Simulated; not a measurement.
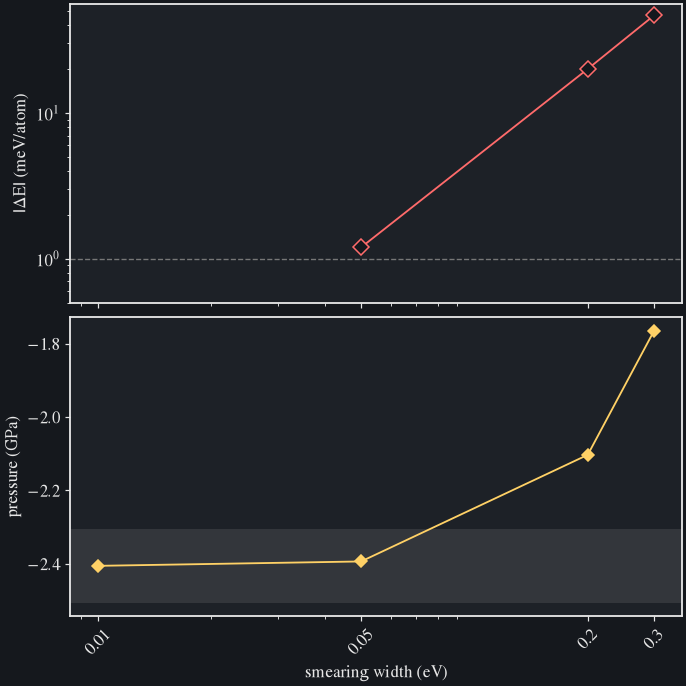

Scan of the smearing width.
The run: Al₂Cu (P4/mmm, 3 atoms in the cell), by DFT PBEsol, scalar-relativistic, plane waves, PAW; cutoff 420 eV, 10×10×14 k-mesh, Fermi–Dirac smearing.
ΔE is the free energy less its value at the smallest setting, 0.01 eV.
Dashed lines or grey bands mark the tolerance: 1 meV/atom and 0.1 GPa.
On logarithmic panels, open markers lie below the reference value and filled ones above.

Question: What is enough for the free energy to 1 meV/atom?

Answer: The free energy at the last setting but one, 0.05 eV, is still more than 1 meV/atom from the smallest setting's value, so the scan doesn't show it converged. It is off by 47 meV/atom at 0.3 eV, 20 meV/atom at 0.2 eV and 1.2 meV/atom at 0.05 eV (always below it). The free energy falls with the width because it holds the −TS term of the fractional occupations.

Question: How does the pressure behave (tolerance 0.1 GPa)?

Answer: The pressure is within 0.1 GPa of the smallest setting's value from 0.05 eV down. It is −1.77 GPa at 0.3 eV, −2.10 GPa at 0.2 eV and −2.41 GPa at 0.01 eV.

Cost: 4 timed runs behind this (PBEsol single point; inputs of 3 atoms) took 3.8 to 4 s of wall time each, on one thread of Intel Xeon 6975P-C (Granite Rapids). Launch command: `dft run input.yaml --threads 1 --pin off --max-ram 2560MiB --backend cpu --events-out ev --progress --plain --runs-dir out`. The hosts were shared with other jobs. The program was a development build.
